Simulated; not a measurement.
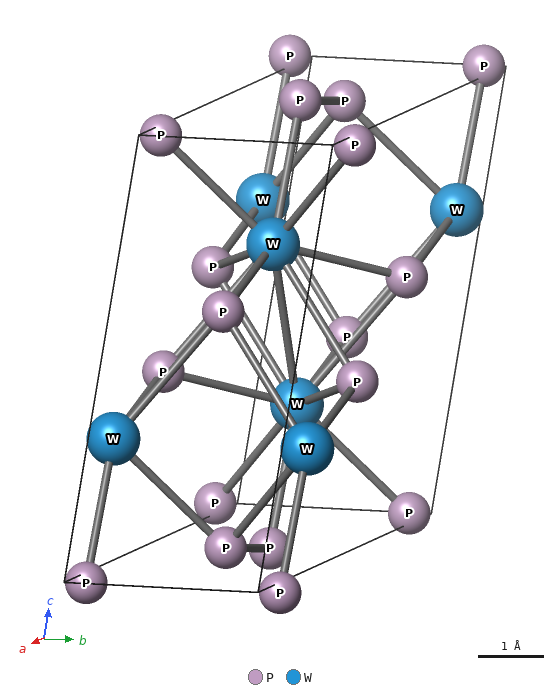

The crystal in a ball-and-stick representation, seen slightly off an axis. The conventional unit cell is outlined; an atom on or near a face, edge or corner is repeated at each equivalent position. Cell: a = 8.48 Å, b = 3.19 Å, c = 7.48 Å, α = 90.00°, β = 119.28°, γ = 90.00°.

Origin of the cell: a structure as deposited in the Crystallography Open Database. Earlier steps of the study, as a rule a relaxation of our own, may have changed the cell and positions, so they can lie some per cent off the listed ones. The program was used for an electronic-structure calculation on it.

Question: Describe the arrangement of the atoms.

Answer: It has the composition P₂W. Its lattice is base-centred monoclinic, its space group C2/m (No. 12). In the cell are 8 P, 4 W, which makes 4 formula units. Within bonding distance, the neighbour counts come to P 4 to 5 (mean 4.5) and W 9. Not all metal-metal contacts are counted.

Calculation details: DFT r2SCAN, scalar-relativistic, plane waves, PAW; a cutoff energy of 500 eV, k-points about 0.18 Å⁻¹ apart, Gaussian smearing of 0.1 eV, no spin polarisation.

Question: Does it come out as a metal, or with a gap?

Answer: A metal: bands cross the Fermi level.

Question: What net charge does each kind of atom have (Bader)?

Answer: P -0.64 to -0.40 e; W +1.04 e.

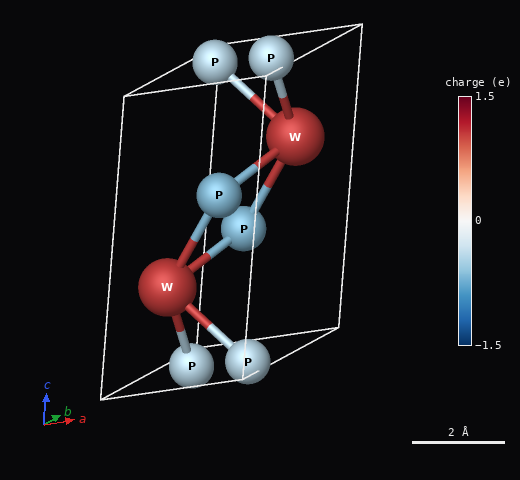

The atoms coloured by those charges. The run's cell of 6 atoms is drawn in a reduced setting, so axes and origin can differ from the first picture.

Question: Is this an equilibrium geometry for the method given?

Answer: Yes. All forces vanish to within 0.01 eV/Å. The pressure is 0.0 GPa, close to zero.

Time and hardware: the r2SCAN single point behind this (6 atoms in its input) took 6.2 min (wall time) on one thread of Arm Neoverse V1, with a peak memory of 2.1 GiB. Command: `dft run input.yaml --threads 1 --pin off --max-ram 2560MiB --backend cpu --events-out ev --progress --plain --runs-dir out`. The host was shared, and the program was a development build.
